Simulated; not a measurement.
System: EuZn₂P₂, space group P-3m1 (No. 164).

The given structure:
```
CELL_PARAMETERS angstrom
4.06419 0.00000 0.00000
-2.03209 3.51969 0.00000
0.00000 0.00000 6.91073
ATOMIC_POSITIONS crystal
Eu 0.00000 0.00000 0.00000
Zn 0.33333 0.66667 0.63406
Zn 0.66667 0.33333 0.36594
P 0.33333 0.66667 0.27023
P 0.66667 0.33333 0.72977
```

Calculation: all-electron LAPW DFT, collinear spins; energies at scaled volumes of the given cell, shape and fractions fixed, counted from the fit's minimum, third-order Birch-Murnaghan fit. Level: PBE, collinear spin.

k mesh 8×8×4; occupations Fermi–Dirac; smearing width 0.05 eV; potentials all electron LAPW, scalar relativistic; program settings basis error eV/atom 0.001.

Predict the energy, pressure and cell moment against volume. The volume takes the values 18.58, 18.98, 19.38, 19.77, 20.17, 20.56, 20.96 Å³/atom.

A third-order Birch–Murnaghan fit gives V0 = 19.93 Å³/atom, B0 = 68.1 GPa and B′ = 4.6. The energy is 22.02 meV/atom at volume 18.58 Å³/atom and 10.23 meV/atom at 20.96 Å³/atom; the lowest computed point is at volume 19.77 Å³/atom (0.27 meV/atom). The pressure falls from 5.59 GPa at volume 18.58 Å³/atom to −3.04 GPa at 20.96 Å³/atom, and changes sign near 19.94 Å³/atom. The cell moment stays at about 7.00 μB.

```
volume (Å³/atom)  energy (meV/atom)  pressure (GPa)  cell moment (μB)
           18.58              22.02            5.59              6.99
           18.98              10.56            3.73              7.00
           19.38               3.46            2.06              7.00
           19.77               0.27            0.56              7.00
           20.17               0.58           -0.78              7.00
           20.56               4.01           -1.97              6.99
           20.96              10.23           -3.04              6.99
```

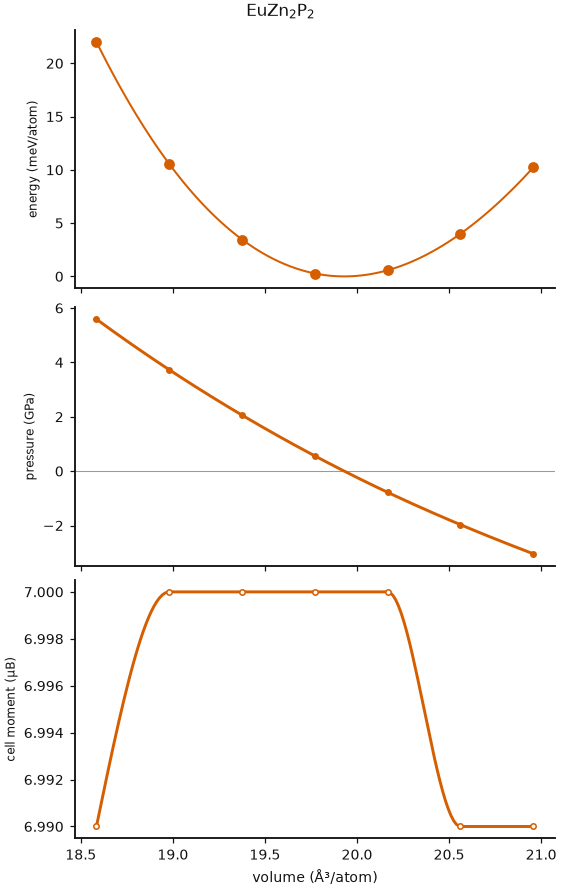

Limits of the calculation: the atomic fractions, and in a volume scan the shape, are frozen while scaling, which makes layered, chain and framework solids too stiff.

The PBE equation of state behind this (5 atoms in its input) took 3.1 min of wall time on 4 threads of Intel Xeon 6975P-C (Granite Rapids). The host was shared, so the time is rough. The program was a development build.
